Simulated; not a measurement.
System: GdGa$_{2}$.

```
CELL_PARAMETERS angstrom
4.22300 0.00000 0.00000
-2.11150 3.65723 0.00000
0.00000 0.00000 4.13700
ATOMIC_POSITIONS crystal
Gd 0.00000 0.00000 0.00000
Ga 0.66667 0.33333 0.50000
Ga 0.33333 0.66667 0.50000
```

Space group P6/mmm; spin-polarised.

All numbers below come from Kohn-Sham DFT of a periodic cell, PBE, built-in PAW.

**What will maps of the valence pseudo-density, electron localisation function and spin density show?**

Gd–Ga (3.20 Å): ρ is about 0.14 e/Å³ halfway; the ELF is about 0.20 at the midpoint (no localised pair shows between them).
The spin density sits on Gd: +7.0 μB in one cell of 3 atoms: parallel moments, as they must be, since the calculation's own cell holds one magnetic site. The cell of the calculation (3 atoms) carries 7.2 μB of net spin moment.

**Does the calculation make it a metal, or give it a gap?**

It has no gap at the Fermi level at this level of theory.

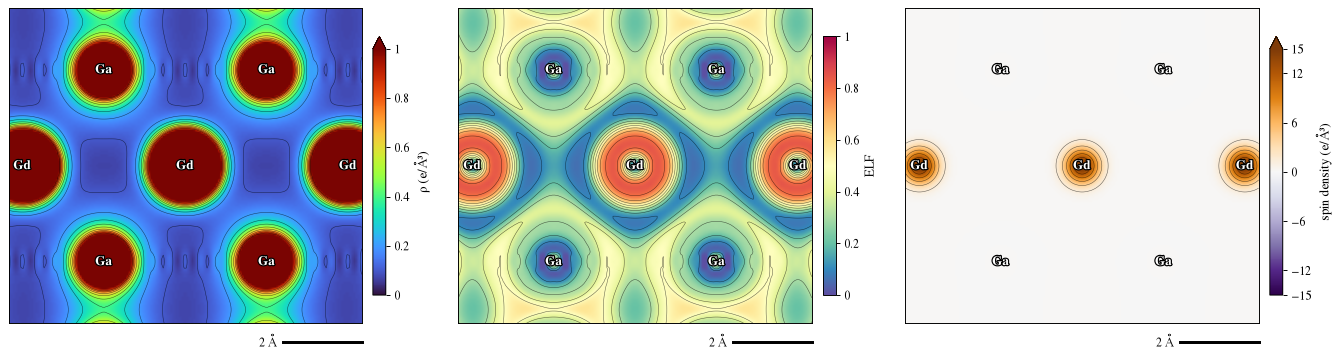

Computed valence pseudo-density, electron localisation function and spin density on the (110) plane of the conventional cell, in this order. 

Core electrons are frozen (PAW), and the valence fields are smoothed inside the atomic spheres.

The PBE single point behind this (3 atoms in its input) took 5.8 s on 2 threads of Intel Xeon at 2.7 GHz, with a peak memory of 0.49 GiB. Command: `dft run input.yaml --threads 2 --pin off --max-ram 5120MiB --backend cpu --events-out ev --progress --plain --runs-dir out`. The host was shared with other jobs. The program was a development build.
